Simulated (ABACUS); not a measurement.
# Single-point calculation, with input and output: CoO (part 2 of 4)

Continued. System: CoO (2 atoms in the cell). Method: Kohn-Sham DFT of a periodic cell, PBE0-type, SG15 ONCV 1.2 PBE, spin-polarised (ABACUS 3.10.1); cutoff 1360.57 eV, 5×5×5 k-mesh, fermi-dirac of 0.05 eV, collinear spins. The structure derives from an entry of the Crystallography Open Database. It belongs to a series of runs on one base structure; here: exact_exchange_share = 0.1.

Geometry of the input (Å; fractional positions):
```
0.0000  2.1315  2.1315
2.1315  0.0000  2.1315
2.1315  2.1315  0.0000
Co 0.0000  0.0000  0.0000
O  0.5000  0.5000  0.5000
```

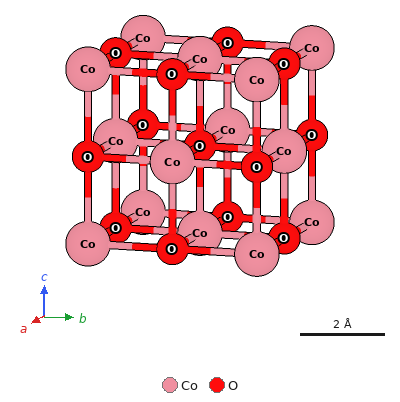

*The input geometry (ball-and-stick view of the cell 4 times as large as that of the calculation, set on its symmetry axes, seen slightly off an axis). An atom can appear more than once, as a periodic image.*

### Log, continued
```
 Density error is 0.0003523185679
----------------------------------------------------------
     Energy           Rydberg                 eV
----------------------------------------------------------
 E_KohnSham     -302.8858135469      -4120.9729076036
 E_Harris       -302.8906068444      -4121.0381237619
 E_Fermi        1.0755039442         14.6329818626
----------------------------------------------------------

 LCAO ALGORITHM --------------- ION=   1  ELEC=   8--------------------------------
          total magnetism (Bohr mag/cell) = 2.99228
       absolute magnetism (Bohr mag/cell) = 3.00616
                        nelec for spin up = 12.9961
                      nelec for spin down = 10.0039
 DeltaE_womix = -0.073248 eV

 Density error is 0.000164824058183
----------------------------------------------------------
     Energy           Rydberg                 eV
----------------------------------------------------------
 E_KohnSham     -302.8858137441      -4120.9729102866
 E_Harris       -302.8804304424      -4120.8996667091
 E_Fermi        1.0754081260         14.6316781897
----------------------------------------------------------

 LCAO ALGORITHM --------------- ION=   1  ELEC=   9--------------------------------
          total magnetism (Bohr mag/cell) = 2.99237
       absolute magnetism (Bohr mag/cell) = 3.0063
                        nelec for spin up = 12.9962
                      nelec for spin down = 10.0038
 DeltaE_womix = -0.0286035 eV

 Density error is 7.64337039684e-05
----------------------------------------------------------
     Energy           Rydberg                 eV
----------------------------------------------------------
 E_KohnSham     -302.8858138138      -4120.9729112346
 E_Harris       -302.8837115058      -4120.9443078665
 E_Fermi        1.0754635461         14.6324322179
----------------------------------------------------------

 LCAO ALGORITHM --------------- ION=   1  ELEC=  10--------------------------------
          total magnetism (Bohr mag/cell) = 2.99239
       absolute magnetism (Bohr mag/cell) = 3.00631
                        nelec for spin up = 12.9962
                      nelec for spin down = 10.0038
 DeltaE_womix = -0.00282378 eV

 Density error is 1.17121016553e-05
----------------------------------------------------------
     Energy           Rydberg                 eV
----------------------------------------------------------
 E_KohnSham     -302.8858138175      -4120.9729112852
 E_Harris       -302.8856062756      -4120.9700875328
 E_Fermi        1.0755157255         14.6331421555
----------------------------------------------------------

 LCAO ALGORITHM --------------- ION=   1  ELEC=  11--------------------------------
          total magnetism (Bohr mag/cell) = 2.99238
       absolute magnetism (Bohr mag/cell) = 3.0063
                        nelec for spin up = 12.9962
                      nelec for spin down = 10.0038
 DeltaE_womix = -0.000912801 eV

 Density error is 4.34851706932e-06
----------------------------------------------------------
     Energy           Rydberg                 eV
----------------------------------------------------------
 E_KohnSham     -302.8858138177      -4120.9729112877
 E_Harris       -302.8857467280      -4120.9719984860
 E_Fermi        1.0755181028         14.6331745009
----------------------------------------------------------

 LCAO ALGORITHM --------------- ION=   1  ELEC=  12--------------------------------
          total magnetism (Bohr mag/cell) = 2.99237
       absolute magnetism (Bohr mag/cell) = 3.00629
                        nelec for spin up = 12.9962
                      nelec for spin down = 10.0038
 DeltaE_womix = -0.000144615 eV

 Density error is 2.43775130133e-06
----------------------------------------------------------
     Energy           Rydberg                 eV
----------------------------------------------------------
 E_KohnSham     -302.8858138178      -4120.9729112889
 E_Harris       -302.8858031888      -4120.9727666739
 E_Fermi        1.0755191231         14.6331883825
----------------------------------------------------------

 LCAO ALGORITHM --------------- ION=   1  ELEC=  13--------------------------------
          total magnetism (Bohr mag/cell) = 2.99237
       absolute magnetism (Bohr mag/cell) = 3.00629
                        nelec for spin up = 12.9962
                      nelec for spin down = 10.0038
 DeltaE_womix = -0.000217793 eV

 Density error is 8.71526863832e-07
----------------------------------------------------------
     Energy           Rydberg                 eV
----------------------------------------------------------
 E_KohnSham     -302.8858138177      -4120.9729112877
 E_Harris       -302.8857978101      -4120.9726934933
 E_Fermi        1.0755198041         14.6331976476
----------------------------------------------------------

 LCAO ALGORITHM --------------- ION=   1  ELEC=  14--------------------------------
          total magnetism (Bohr mag/cell) = 2.99237
       absolute magnetism (Bohr mag/cell) = 3.00629
                        nelec for spin up = 12.9962
                      nelec for spin down = 10.0038
 DeltaE_womix = 0.000145343 eV

 Density error is 3.80150874262e-07
----------------------------------------------------------
     Energy           Rydberg                 eV
----------------------------------------------------------
 E_KohnSham     -302.8858138178      -4120.9729112891
 E_Harris       -302.8858245004      -4120.9730566334
 E_Fermi        1.0755204693         14.6332066977
----------------------------------------------------------

 LCAO ALGORITHM --------------- ION=   1  ELEC=  15--------------------------------
          total magnetism (Bohr mag/cell) = 2.99237
       absolute magnetism (Bohr mag/cell) = 3.00629
                        nelec for spin up = 12.9962
                      nelec for spin down = 10.0038
 DeltaE_womix = -6.70533e-10 eV

 Density error is 7.04322647459e-08
----------------------------------------------------------
     Energy           Rydberg                 eV
----------------------------------------------------------
 E_KohnSham     -302.8858138178      -4120.9729112897
 E_KS(sigma->0) -302.8845746804      -4120.9560519601
 E_Harris       -302.8858149253      -4120.9729263570
 E_band         -21.2154490597       -288.6509928400
 E_one_elec     -135.2603315026      -1840.3112218039
 E_Hartree      79.6150443127        1083.2182491753
 E_xc           -34.6751866316       -471.7801174036
 E_Ewald        -212.5628617215      -2892.0661025983
 E_entropy(-TS) -0.0024782749        -0.0337186592
 E_descf        0.0000000000         0.0000000000
 E_exx          0.0000000000         0.0000000000
 E_Fermi        1.0755203435         14.6332049860
----------------------------------------------------------

 LCAO ALGORITHM --------------- ION=   1  ELEC=   1--------------------------------
          total magnetism (Bohr mag/cell) = 3
       absolute magnetism (Bohr mag/cell) = 3.02999
                        nelec for spin up = 13
                      nelec for spin down = 10
 DeltaE_womix = -28.2977 eV

 Density error is 0.0280612225177
----------------------------------------------------------
     Energy           Rydberg                 eV
----------------------------------------------------------
 E_KohnSham     -302.8030922682      -4119.8474268675
 E_Harris       -307.1414320563      -4178.8735678451
 E_Fermi        0.8845986521         12.0355821123
----------------------------------------------------------

 LCAO ALGORITHM --------------- ION=   1  ELEC=   2--------------------------------
          total magnetism (Bohr mag/cell) = 3
       absolute magnetism (Bohr mag/cell) = 3.03852
                        nelec for spin up = 13
                      nelec for spin down = 10
 DeltaE_womix = 22.9438 eV

 Density error is 0.0205786128782
----------------------------------------------------------
     Energy           Rydberg                 eV
----------------------------------------------------------
 E_KohnSham     -302.8436151155      -4120.3987684898
 E_Harris       -304.5891883502      -4144.1485107576
 E_Fermi        1.1008935891         14.9784257036
----------------------------------------------------------

 LCAO ALGORITHM --------------- ION=   1  ELEC=   3--------------------------------
          total magnetism (Bohr mag/cell) = 3
       absolute magnetism (Bohr mag/cell) = 3.03319
                        nelec for spin up = 13
                      nelec for spin down = 10
 DeltaE_womix = 14.0508 eV

 Density error is 0.0116725969769
----------------------------------------------------------
     Energy           Rydberg                 eV
----------------------------------------------------------
 E_KohnSham     -302.8432910225      -4120.3943589777
 E_Harris       -303.8813599518      -4134.5180113330
 E_Fermi        1.0844909073         14.7552557681
----------------------------------------------------------

 LCAO ALGORITHM --------------- ION=   1  ELEC=   4--------------------------------
          total magnetism (Bohr mag/cell) = 3
       absolute magnetism (Bohr mag/cell) = 3.03261
                        nelec for spin up = 13
                      nelec for spin down = 10
 DeltaE_womix = 10.906 eV

 Density error is 0.00914986765999
----------------------------------------------------------
     Energy           Rydberg                 eV
----------------------------------------------------------
 E_KohnSham     -302.8413099083      -4120.3674045368
 E_Harris       -303.6458220923      -4131.3133543493
 E_Fermi        1.0789431395         14.6797745151
----------------------------------------------------------

 LCAO ALGORITHM --------------- ION=   1  ELEC=   5--------------------------------
          total magnetism (Bohr mag/cell) = 3
       absolute magnetism (Bohr mag/cell) = 3.031
                        nelec for spin up = 13
                      nelec for spin down = 10
 DeltaE_womix = 0.663818 eV

 Density error is 0.000663017271604
----------------------------------------------------------
     Energy           Rydberg                 eV
----------------------------------------------------------
 E_KohnSham     -302.8419310505      -4120.3758556094
 E_Harris       -302.8913641662      -4121.0484276531
 E_Fermi        1.0609752299         14.4353085641
----------------------------------------------------------

 LCAO ALGORITHM --------------- ION=   1  ELEC=   6--------------------------------
          total magnetism (Bohr mag/cell) = 3
       absolute magnetism (Bohr mag/cell) = 3.03046
                        nelec for spin up = 13
                      nelec for spin down = 10
 DeltaE_womix = -1.23015 eV

 Density error is 0.00107609777229
----------------------------------------------------------
     Energy           Rydberg                 eV
----------------------------------------------------------
 E_KohnSham     -302.8419403344      -4120.3759819241
 E_Harris       -302.7515886735      -4119.1466845118
 E_Fermi        1.0575612120         14.3888584664
----------------------------------------------------------

 LCAO ALGORITHM --------------- ION=   1  ELEC=   7--------------------------------
          total magnetism (Bohr mag/cell) = 3
       absolute magnetism (Bohr mag/cell) = 3.03055
                        nelec for spin up = 13
                      nelec for spin down = 10
 DeltaE_womix = -0.750479 eV

 Density error is 0.000627571845161
----------------------------------------------------------
     Energy           Rydberg                 eV
----------------------------------------------------------
 E_KohnSham     -302.8419321391      -4120.3758704211
 E_Harris       -302.7867881495      -4119.6255979520
 E_Fermi        1.0584017544         14.4002946332
----------------------------------------------------------

 LCAO ALGORITHM --------------- ION=   1  ELEC=   8--------------------------------
          total magnetism (Bohr mag/cell) = 3
       absolute magnetism (Bohr mag/cell) = 3.0307
                        nelec for spin up = 13
                      nelec for spin down = 10
 DeltaE_womix = -0.0256393 eV

 Density error is 1.97753619161e-05
----------------------------------------------------------
     Energy           Rydberg                 eV
----------------------------------------------------------
 E_KohnSham     -302.8419353308      -4120.3759138466
 E_Harris       -302.8400540951      -4120.3503183221
 E_Fermi        1.0596661576         14.4174977208
----------------------------------------------------------

 LCAO ALGORITHM --------------- ION=   1  ELEC=   9--------------------------------
          total magnetism (Bohr mag/cell) = 3
       absolute magnetism (Bohr mag/cell) = 3.03071
                        nelec for spin up = 13
                      nelec for spin down = 10
 DeltaE_womix = 0.0194856 eV

 Density error is 1.60616572276e-05
----------------------------------------------------------
     Energy           Rydberg                 eV
----------------------------------------------------------
 E_KohnSham     -302.8419353322      -4120.3759138650
 E_Harris       -302.8433675138      -4120.3953996954
 E_Fermi        1.0597463019         14.4185881407
----------------------------------------------------------

 LCAO ALGORITHM --------------- ION=   1  ELEC=  10--------------------------------
          total magnetism (Bohr mag/cell) = 3
       absolute magnetism (Bohr mag/cell) = 3.0307
                        nelec for spin up = 13
                      nelec for spin down = 10
 DeltaE_womix = -0.0228321 eV

 Density error is 1.96986295995e-05
----------------------------------------------------------
     Energy           Rydberg                 eV
----------------------------------------------------------
 E_KohnSham     -302.8419353334      -4120.3759138814
 E_Harris       -302.8402572281      -4120.3530820884
 E_Fermi        1.0596738261         14.4176020566
----------------------------------------------------------

 LCAO ALGORITHM --------------- ION=   1  ELEC=  11--------------------------------
          total magnetism (Bohr mag/cell) = 3
       absolute magnetism (Bohr mag/cell) = 3.03071
                        nelec for spin up = 13
                      nelec for spin down = 10
 DeltaE_womix = 0.000778722 eV

 Density error is 8.64588464587e-07
----------------------------------------------------------
     Energy           Rydberg                 eV
----------------------------------------------------------
 E_KohnSham     -302.8419353369      -4120.3759139288
 E_Harris       -302.8419925753      -4120.3766926984
 E_Fermi        1.0597148428         14.4181601171
```

The command was `OMP_NUM_THREADS=8 abacus > log`.
